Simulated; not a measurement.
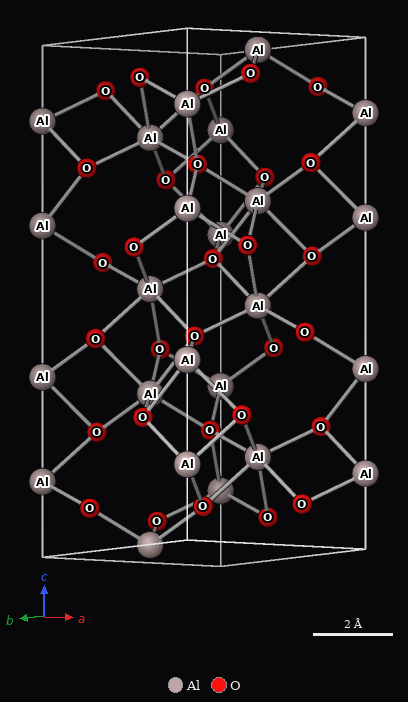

*The structure (ball-and-stick view of the cell 3 times as large as that of the calculation, set on its symmetry axes, seen at an oblique angle). An atom can appear more than once, as a periodic image.*

Near neighbours in the periodic cell (some may lie outside the picture): Al has 6 O at 1.87 to 1.99 Å; O has 4 Al at 1.87 to 1.99 Å.

Band-structure calculation of Al2O3

- system: Al2O3 (R-3c, 10 atoms in the cell)
- method: DFT PBE, scalar-relativistic, plane waves, PAW, no spin polarisation

The structure derives from an entry of the Crystallography Open Database.

## The program's output
```
scf.n_extra_bands = 25 over 24 filled bands (N_el = 48.0): the run solves 49 bands
Engine: dft, aarch64-unknown-linux-gnu
Pseudopotentials: kind: paw
Pseudopotential: Al, paw, valence charge 3, recommended cutoff 420 eV (normal), Al.paw
Pseudopotential: O, paw, valence charge 6, recommended cutoff 420 eV (normal), O.paw
Functional definition: PBE
  parameter kappa = 0.804
  parameter beta = 0.06672455060314922
  exchange = pbe_x(kappa = kappa, mu = beta*pi^2/3)
  correlation = pbe_c(beta = beta)
Crystal: 10 atoms, lattice volume = 87.602 Å³
Basis set: ecut = 420 eV, 1707 PW (Γ), exchange–correlation on 72×72×72 points (8 copies of the dense FFT grid, shifted against one another)
Bands: 49, of which v1, the nominal top of the filled ones, is band 24 counted from 1 (23 counted from 0)
Symmetry: 12 space group operations
Space group: R-3c (ITA 167), of the structure as read, at distance tolerance 4.4e-5 Å
k-points: 32 of 216
Non-local potential: Al, projectors of the file, l = 0: 2, l = 1: 2, l = 2: 1
Non-local potential: O, projectors of the file, l = 0: 2, l = 1: 2, l = 2: 1
PAW form: soft (Blöchl's): semilocal exchange-correlation on the pseudo side does not see the compensation charge
PAW one-centre angular grid: Al, 110 points (default); XC on 64 Gauss nodes
PAW one-centre angular grid: O, 110 points (default); XC on 64 Gauss nodes
Initial density: superposition of atomic densities (neutral atoms: chi_scale 0, normalization atom), corrected by the library's trained network
Initial wavefunctions: pseudopotential atomic-orbital guess
Functional: x = pbe(κ = 0.804, μ = 0.2195149727645171), c = pbe(β = 0.06672455060314922)
SCF iter   1: F=—  HF=-5569.607258 eV  |F-HF|=—  |Δ(HF+E_count)|=         —  Δρ=1.68e-3  dr2=1.29e-3  ethr=1.77e-3  ⟨swp⟩=5.8  Hψ=7561  notcnv=0  defer=182
preconditioner: auto → Resta (q_TF=auto, 2.468 Å⁻¹)  ε∞=2.8  [insulator: Δε(μ)=5.842 eV  Ē_g=20.594 eV  σ=0.020 eV  W_gap=1.00  n_scr=20 (ndim 8)  ℏωp=27.5 eV  f_vac=0.000  D(μ)=0.00/eV (n_scr^D=0)  ε∞_Penn≈2.8]
SCF iter   2: F=—  HF=-5569.608226 eV  |F-HF|=—  |Δ(HF+E_count)|=   9.67e-4  Δρ=9.10e-4  dr2=3.51e-4  ethr=2.69e-6  ⟨swp⟩=2.0  Hψ=2732  notcnv=0  defer=549
SCF iter   3: F=—  HF=-5569.608831 eV  |F-HF|=—  |Δ(HF+E_count)|=   6.06e-4  Δρ=1.56e-4  dr2=1.05e-5  ethr=7.32e-7  ⟨swp⟩=2.0  Hψ=1725  notcnv=0  defer=549
SCF iter   4: F=—  HF=-5569.608866 eV  |F-HF|=—  |Δ(HF+E_count)|=   3.52e-5  Δρ=4.24e-5  dr2=1.08e-6  ethr=2.19e-8  ⟨swp⟩=2.1  Hψ=1580  notcnv=0  defer=549
iter 5 did not close the SCF: its close was put off for the readings that it lacked (scf_convergence_deferred on its scf_iter line)
SCF iter   5: F=-5569.608867 eV  HF=-5569.608867 eV  |F-HF|=7.81e-9  |Δ(HF+E_count)|=   9.72e-7  Δρ=7.03e-6  dr2=2.93e-8  ethr=2.26e-9  ⟨swp⟩=2.3  Hψ=1734  notcnv=0  defer=549
SCF iter   6: F=-5569.608867 eV  HF=-5569.608867 eV  |F-HF|=7.28e-12  |Δ(HF+E_count)|=   1.35e-8  Δρ=1.26e-6  dr2=9.66e-10  ethr=6.11e-11  ⟨swp⟩=12.8  Hψ=11023  notcnv=0
SCF 1 converged in 6 iterations: F = -5569.608867 eV  dr2 = 9.66e-10
  greatest PAW one-centre occupation: 0.858 electrons in one spin orbital (limit 2), on the O atom at site 9 (counted from 0), in its partial waves of l = 0
```

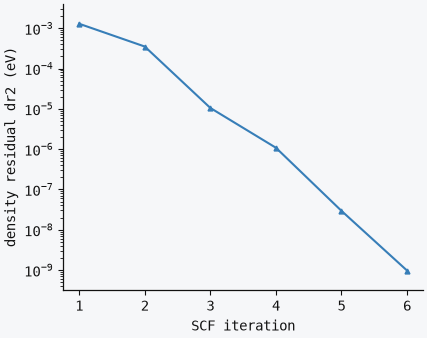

*Convergence of the self-consistent field: density residual dr2 against the SCF iteration.*

The residual falls at every step.

```
NSCF: frozen V_eff on 101 k-points
NSCF: frozen V_eff on 85 k-points
SCF converged after 6 iterations
Free energy (F): -5569.608867 eV
Harris-Foulkes:  -5569.608867 eV  (|F-HF|=7.28e-12)
Internal energy: -5569.608867 eV  (E = F + TS)
E sigma→0 (E₀):  -5569.608867 eV
Fermi energy:    10.285348 eV
--- Per-component energies (eV) ---
  E_band       = 52.959070
  E_kinetic    = 1178.344699
  E_local      = -2008.438992  (includes V_loc(G=0)·N_el)
  E_nonlocal   = 323.392279
  E_hartree    = 743.806611
  E_xc         = -612.294270
  E_vxc        = -695.392654  (∫ρ·V_xc dr)
  E_paw        = -2820.981559  (= ΣΔE_a)
  E_vpaw       = -232.573728  (= ΣTr[D̂ρ^β])
  E_aug_tail   = 0.015143  (compensation charges beyond the density's cutoff)
  E_ewald      = -2373.452778
  E_smearing   = -0.000000  (= −TS)
  E_closure    = -0.000000  (closes the sum)
  Σ components = -5569.608867   (vs F -5569.608867, Δ=0.00e0)
--- Forces (eV/Å), atoms counted from 1 ---
  atom   1  Al     0.00000000    -0.00000000     0.00058160
  atom   2  Al     0.00000000     0.00000000    -0.00058160
  atom   3  Al    -0.00000000     0.00000000    -0.00058160
  atom   4  Al    -0.00000000    -0.00000000     0.00058160
  atom   5  O      0.00046788     0.00000000    -0.00000000
  atom   6  O     -0.00023394     0.00040519     0.00000000
  atom   7  O     -0.00023394    -0.00040519    -0.00000000
  atom   8  O     -0.00046788     0.00000000     0.00000000
  atom   9  O      0.00023394    -0.00040519    -0.00000000
  atom  10  O      0.00023394     0.00040519     0.00000000
  max |Σ_I F_I| component: 8.67e-18 eV/Å
--- Stress (GPa, compression-positive) ---
        0.016480       0.000000      -0.000000
        0.000000       0.016480      -0.000000
        0.000000      -0.000000       0.020575
  P = ⅓ Tr σ = 0.0178 GPa (0.178 kbar)
--- Band table (eV; the first three rows and the last of 32) ---
  k-point 0: bands = ["-11.6322", "-9.4200", "-9.1585", "-9.1585", "-8.8570", "-8.8570", "0.6280", "1.5892", "1.9874", "1.9874", "3.0757", "3.2041", "3.2041", "4.1851", "4.4736", "5.9889", "5.9889", "6.1269", "6.1269", "6.8998", "6.8998", "7.3290", "7.3290", "7.3600", "13.2107", "16.2833", "17.7515", "18.6462", "18.6462", "18.7968", "19.5291", "19.5291", "19.6193", "20.5182", "21.7019", "21.7019", "21.8504", "21.8504", "21.8769", "22.8919", "23.0115", "25.3882", "25.3882", "25.7676", "25.7676", "27.0590", "27.1018", "27.1995", "27.3697"]
  k-point 1: bands = ["-11.4950", "-9.4892", "-9.2339", "-9.1842", "-8.9213", "-8.8668", "0.7763", "1.3618", "1.8045", "2.5526", "2.5811", "3.1421", "4.0400", "4.7118", "4.7535", "5.5187", "5.8851", "6.0224", "6.1892", "6.5214", "6.7163", "7.0342", "7.2927", "7.3173", "13.8463", "16.7770", "17.3556", "18.3198", "18.3431", "18.6522", "19.6332", "19.7587", "20.0612", "20.0745", "21.4788", "21.5550", "21.6170", "21.8049", "22.0470", "22.6429", "22.8833", "24.7920", "25.4147", "25.6664", "25.8419", "25.9534", "26.2163", "27.2256", "27.5884"]
  k-point 2: bands = ["-11.1057", "-9.9221", "-9.2097", "-9.1822", "-9.0571", "-8.9275", "0.9638", "1.4112", "1.6318", "2.4471", "3.2059", "3.6556", "4.4106", "5.0381", "5.1490", "5.2540", "5.5725", "5.7028", "5.9665", "6.0430", "6.5584", "6.8440", "7.1540", "7.1922", "15.1631", "16.8831", "17.2582", "17.5586", "18.0604", "18.6034", "19.4273", "19.5908", "20.0543", "20.6185", "20.7228", "20.8033", "21.4726", "22.0524", "22.2505", "22.4394", "23.0401", "23.3770", "24.2562", "24.9694", "25.5104", "26.4540", "26.8149", "27.3477", "27.8692"]
  k-point 31: bands = ["-10.6800", "-10.6800", "-9.0254", "-9.0254", "-9.0254", "-9.0254", "1.9039", "1.9039", "3.0681", "3.0681", "3.0681", "3.0681", "3.3638", "3.3638", "5.1873", "5.1873", "5.4430", "5.4430", "5.4430", "5.4430", "7.0080", "7.0080", "7.0080", "7.0080", "15.7171", "15.7171", "18.2303", "18.2303", "19.4517", "19.4517", "19.8439", "19.8439", "19.8439", "19.8439", "21.5657", "21.5657", "21.5657", "21.5657", "22.1172", "22.1172", "23.1956", "23.1956", "24.4841", "24.4841", "24.4841", "24.4841", "28.3671", "28.3671", "28.6780"]
--- Löwdin populations: 10 sites ---
  site symbol       q [e]
     0     Al      1.7163
     1     Al      1.7163
     2     Al      1.7163
     3     Al      1.7163
     4      O      6.7937
     5      O      6.7937
     6      O      6.7937
     7      O      6.7937
     8      O      6.7937
     9      O      6.7937
  spilling = 0.007769 (of n_electrons = 48.000000)
--- Bader charges: 10 sites ---
  site symbol  charge [e]  shift [e]
     0     Al      2.5460     0.0016
     1     Al      2.5460     0.0016
     2     Al      2.5460     0.0016
     3     Al      2.5460     0.0016
     4      O     -1.6973     0.0011
     5      O     -1.6973     0.0011
     6      O     -1.6973     0.0011
     7      O     -1.6973     0.0011
     8      O     -1.6973     0.0011
     9      O     -1.6973     0.0011
  estimated error of the sums over rays = 3.3e-4 e
```

## File bader_charges.tsv
```
# site	symbol	x_ang	y_ang	z_ang	partial_charge_e	electrons	volume_ang3	relative_density_drop	shared_charge_e	partial_wave_shift_e
# quadrature_error_electrons = 3.3e-4
0	Al	0.0000	0.0000	4.6214	2.54602	10.45398	3.34	-	2.54602	0.00164
1	Al	0.0000	0.0000	1.9404	2.54602	10.45398	3.34	-	2.54602	0.00164
2	Al	0.0000	0.0000	8.5021	2.54601	10.45399	3.34	-	2.54601	0.00164
3	Al	0.0000	0.0000	11.1831	2.54601	10.45399	3.34	-	2.54601	0.00164
4	O	-0.9321	1.3882	7.6554	-1.69734	9.69734	12.38	-	-1.69734	0.00109
5	O	-0.7361	-1.5013	7.6554	-1.69735	9.69735	12.38	-	-1.69735	0.00109
6	O	1.6682	0.1131	7.6554	-1.69735	9.69735	12.38	-	-1.69735	0.00109
7	O	0.9321	-1.3882	5.4681	-1.69735	9.69735	12.38	-	-1.69735	0.00109
8	O	0.7361	1.5013	5.4681	-1.69734	9.69734	12.38	-	-1.69734	0.00109
9	O	-1.6682	-0.1131	5.4681	-1.69734	9.69734	12.38	-	-1.69734	0.00109
```

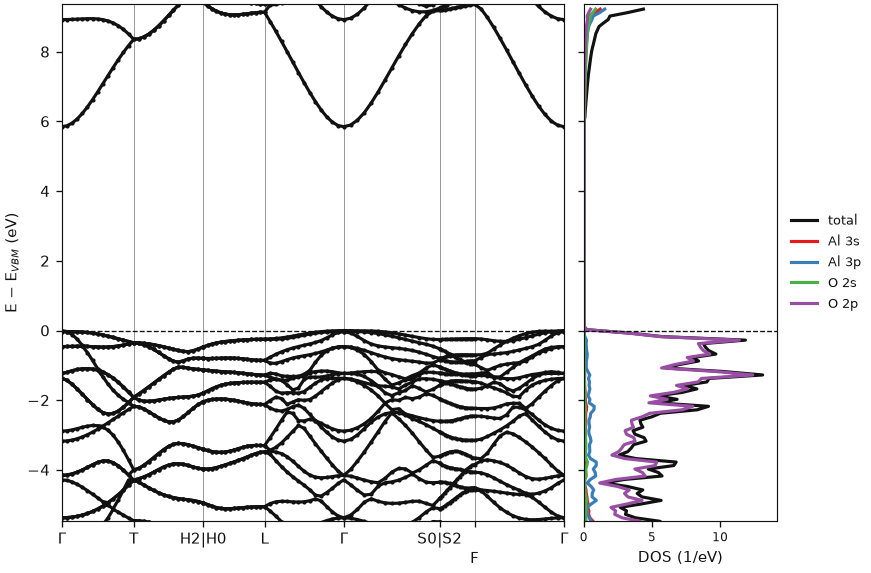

*Band structure along Γ–T–H2|H0–L–Γ–S0|S2–F–Γ and density of states (projected on Löwdin-orthogonalised atomic shells), with energies from the valence-band top.*

There is a gap of 5.85 eV on this path, direct, at Γ.

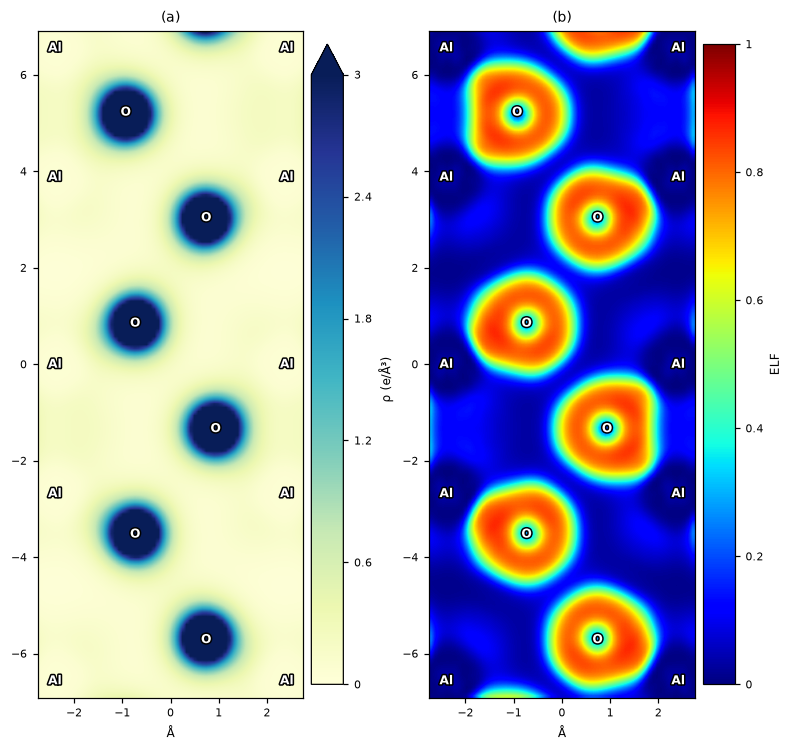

*(a) valence charge density (pseudo); (b) ELF on the (010) plane of the conventional cell.*

The section cuts through Al and O sites. Al–O (1.87 Å): ρ at the midpoint is about 0.63 e/Å³; the ELF is about 0.80 at the midpoint. Al–O (1.99 Å): ρ at the midpoint is about 0.49 e/Å³; the ELF is about 0.75 at the midpoint. Away from the nuclei the density in this plane falls to 0.03 e/Å³ at its lowest. The plotted fields are those of the smooth pseudo-waves, so they aren't physical inside the PAW spheres.

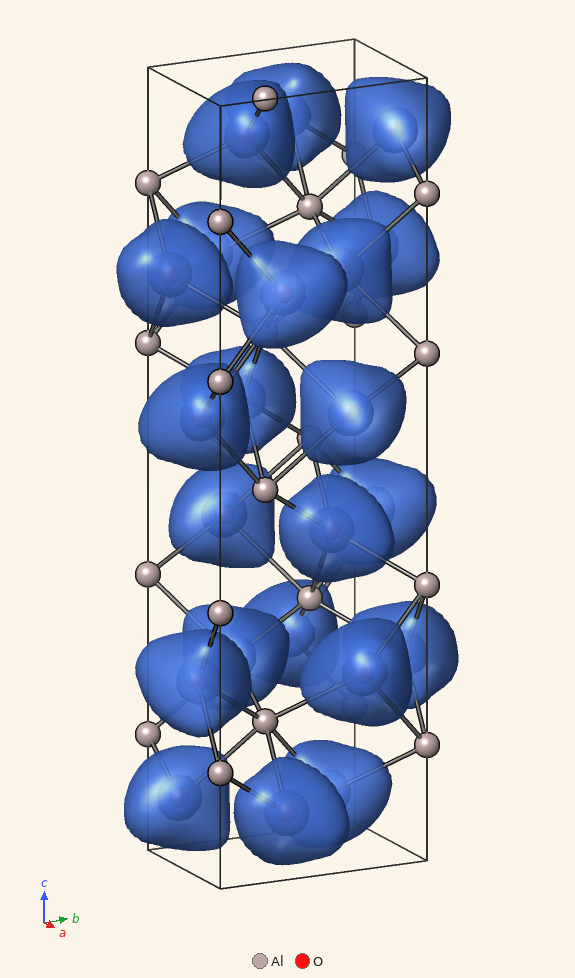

*Isosurface of the ELF at 0.7 (blue), seen slightly off an axis. Only the valence region is drawn (cores and ρ < 0.01 e/Å³ removed). Sticks mark near contacts. The outline is the cell set on symmetry axes.*

Values along some short contacts: Al–O (1.87 Å): the ELF is about 0.80 at the midpoint. Al–O (1.99 Å): the ELF is about 0.75 at the midpoint.

The run was set up as follows.

## Input
```yaml
crystal:
  lattice:
    - [2.4043547753, 1.3881548767, 4.3744983284]
    - [-2.4043547753, 1.3881548767, 4.3744983284]
    - [0.0, -2.7763097535, 4.3744983284]
  atoms:
    - { symbol: Al, position: [0.3521453632, 0.3521453632, 0.3521453632] }
    - { symbol: Al, position: [0.1478546368, 0.1478546368, 0.1478546368] }
    - { symbol: Al, position: [0.6478546368, 0.6478546368, 0.6478546368] }
    - { symbol: Al, position: [0.8521453632, 0.8521453632, 0.8521453632] }
    - { symbol: O, position: [0.5561715225, 0.9438284775, 0.25] }
    - { symbol: O, position: [0.25, 0.5561715225, 0.9438284775] }
    - { symbol: O, position: [0.9438284775, 0.25, 0.5561715225] }
    - { symbol: O, position: [0.4438284775, 0.0561715225, 0.75] }
    - { symbol: O, position: [0.75, 0.4438284775, 0.0561715225] }
    - { symbol: O, position: [0.0561715225, 0.75, 0.4438284775] }
basis:
  ecutwfc: 420
kpoints:
  mp_grid: { grid: [6, 6, 6] }
  band_path:
    path:
      - [[0.0, 0.0, 0.0], [0.5, 0.5, 0.5], [0.76620157, 0.23379843, 0.5]]
      - [[0.5, -0.23379843, 0.23379843], [0.5, 0.0, 0.0], [0.0, 0.0, 0.0], [0.36689922, -0.36689922, 0.0]]
      - [[0.63310078, 0.0, 0.36689922], [0.5, 0.0, 0.5], [0.0, 0.0, 0.0]]
    npoints: 14
hamiltonian:
  xc: pbe
scf:
  occupations: { method: gaussian, width: 0.02 }
  n_extra_bands: 25
output:
  forces: true
  stress: true
  eigenvalues: true
  populations: true
  dos: { projected: true, de: 0.02, nscf_kmesh: { grid: [9, 9, 9] } }
  bader: true
  write_density: true
  write_potential: true
  elf: true
  volumetric_format: npy
```

Launch command:
```bash
dft run input.yaml --threads 2 --pin off --max-ram 5120MiB --backend cpu --events-out ev --progress --plain --runs-dir out
```

## Summary

- outcome: converged
- space group (tolerance 0.01 Å): R-3c (167)
- electrons treated: 48
- free energy: −5569.6089 eV
- Fermi energy: 10.285 eV
- gap on the k-point mesh: 5.85 eV
- gap on the band path: 5.85 eV
- pressure: 0.02 GPa
- largest force (length of the vector): 0.001 eV/Å
- hardware: 2 threads of Arm Neoverse V2, 24 GiB of memory available, shared host
- wall time: 55 s (CPU time 1.8 min)
- peak memory: 0.49 GiB
